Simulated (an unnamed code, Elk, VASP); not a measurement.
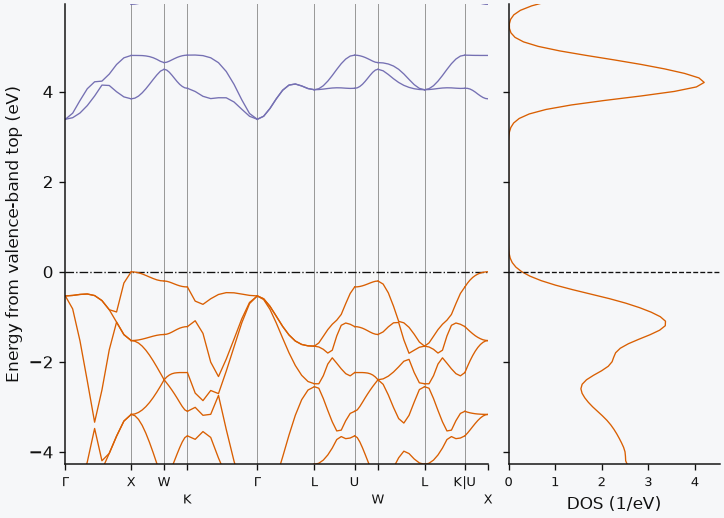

Band structure and density of states. Energies are counted from the top of the valence band. The DOS curve is built from the levels of the k mesh with Gaussians 0.55 eV wide, which also blur the band edges; ripples of that width can come from the mesh.

> Which of these calculations gave it?
A. bcc W, space group Im-3m, 1 atom in the primitive cell (cubic a = 3.165 Å); PBEsol
B. Sb, space group R-3m, 2 atoms in the primitive cell (a = 4.308 Å, c = 11.274 Å (hexagonal axes)); PBE
C. fluorite-type ZrO2, space group Fm-3m, 3 atoms in the primitive cell (cubic a = 5.070 Å); PBE

C. The bands leave a gap. The gap along this path is 3.38 eV and indirect, from the valence-band top at X to the conduction-band bottom at Γ; the smallest direct gap is 3.84 eV, at X. The top valence level at X is a single band, not degenerate (spin aside). The top valence band spans 1.7 eV and the lowest conduction band 1.1 eV. A face-centred cubic lattice: the path Γ–X–W–K–Γ–L–U–W–L–K|U–X runs through the special points of its Brillouin zone.

Level of theory: PBE, VASP PAW PBE potentials, release 64 (Zr_sv, O), no spin polarisation, no spin-orbit coupling, 10×10×10 k mesh, 520 eV cutoff, Gaussian smearing of 0.02 eV; code VASP 6.6.1.

LDA, GGA and most meta-GGA functionals understate gaps. The cell is at 7 GPa in this functional. The usual form of ZrO2 is monoclinic (baddeleyite). The cell was built from a pattern and not relaxed, so its bond lengths can be off.

Run time:

- VASP: 51 s of wall time on 1 core of an Intel Xeon Platinum 8259CL (Skylake/Cascade Lake), started by `mpirun -np 1 vasp_std > vasp.out`.

The time is that of one run on a shared host, so it is rough.
